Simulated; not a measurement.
CdGa2Se4, space group I-4 (No. 82), a = 5.868 Å, b = 5.868 Å, c = 10.979 Å, α = 90.00°, β = 90.00°, γ = 90.00°

```json
{"site": "Cd", "Wyckoff": "2a", "x": "0.0000", "y": "0.0000", "z": "0.0000"}
{"site": "Ga1", "Wyckoff": "2c", "x": "0.0000", "y": "0.5000", "z": "0.2500"}
{"site": "Ga2", "Wyckoff": "2b", "x": "0.5000", "y": "0.5000", "z": "0.0000"}
{"site": "Se", "Wyckoff": "8g", "x": "0.2725", "y": "0.2616", "z": "0.1378"}
```

Origin: coordinates from a relaxation with DFT PBE, scalar-relativistic, plane waves, PAW.

### Describe the coordination of Ga2 (2b).

GaSe4: a slightly distorted tetrahedron (coordination number 4, S = 0.24; next best see-saw, S = 9.0). Bonds: 4 × Ga–Se 2.46 Å. The next neighbour, not counted, lies at 4.02 Å.

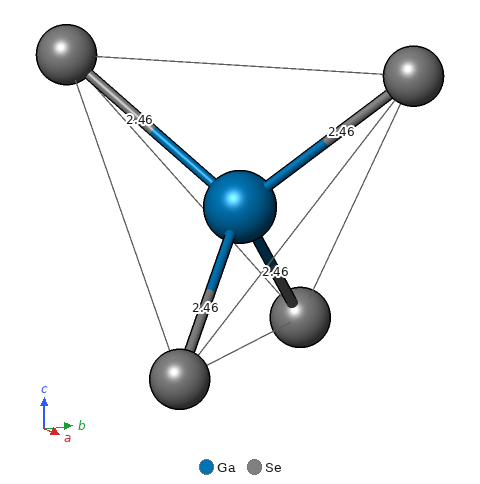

The polyhedron about Ga2 (2b). Continuous shape measures are computed against ideal polyhedra (0 is ideal; above about 3 the distortion is strong).

Run time: a run of the PBE cell relaxation behind this (7 atoms in its input) needed 4 min of wall time on 2 threads of Arm Neoverse V1. The host was shared, so the time is rough. The program was a development build.
